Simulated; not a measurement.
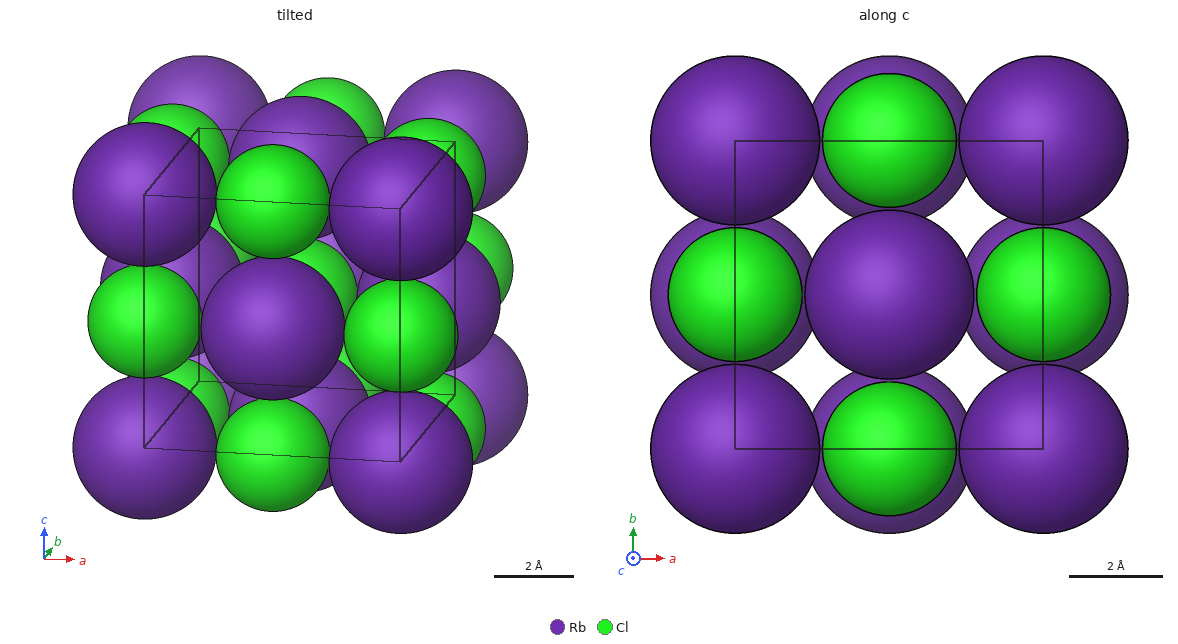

A space-filling rendering, viewed slightly off an axis and along the c axis. The parallelepiped is the conventional unit cell. Cell: a = 6.70 Å, b = 6.70 Å, c = 6.70 Å, α = 90.00°, β = 90.00°, γ = 90.00°.

The starting point was a structure as deposited in the Crystallography Open Database. Earlier steps of the study may have refined or changed the cell and positions. It was run through an electronic-structure code as a DFT input.

### What is this?

The stoichiometry is RbCl. The symmetry is that of Fm-3m (No. 225), on a face-centred cubic lattice. The structure is of the kind named rock salt (NaCl type). With Z = 4, the cell contains 4 Rb, 4 Cl. The neighbours of Rb are six Cl in an octahedral arrangement at about 3.3 Å. The Cl atoms are each bonded to six Rb in an octahedral arrangement at about 3.3 Å.

Calculation details: DFT PBE, scalar-relativistic, plane waves, PAW; plane waves up to 420 eV, k-points about 0.27 Å⁻¹ apart, Gaussian smearing of 0.02 eV, no spin polarisation.

### How large a gap does the method give, if there is one?

An insulator at this level, with a gap of 4.84 eV, direct.

### List the Bader charges.

Rb +0.85 e; Cl -0.85 e.

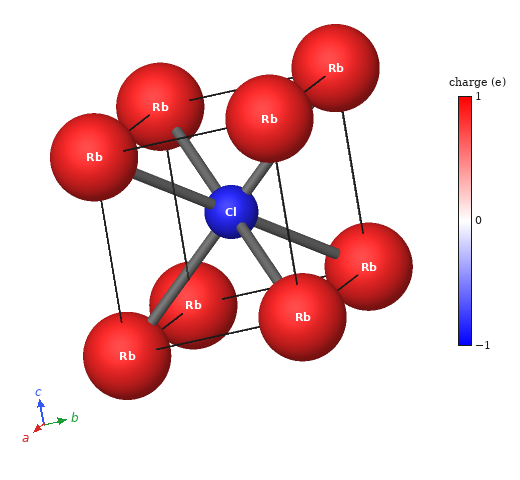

The atoms coloured by those charges. The run's cell of 2 atoms is drawn, so axes and origin can differ from the first picture.

### Is the structure in equilibrium?

Yes. All forces vanish to within 0.01 eV/Å. The pressure is 0.0 GPa, close to zero.

Timing: the PBE single point behind this (2 atoms in its input) took 14 s on one thread of Arm Neoverse V1. Launch command: `dft run input.yaml --threads 1 --pin off --max-ram 2560MiB --backend cpu --events-out ev --progress --plain --runs-dir out`. The host was shared, so the time is rough. The program was a development build.
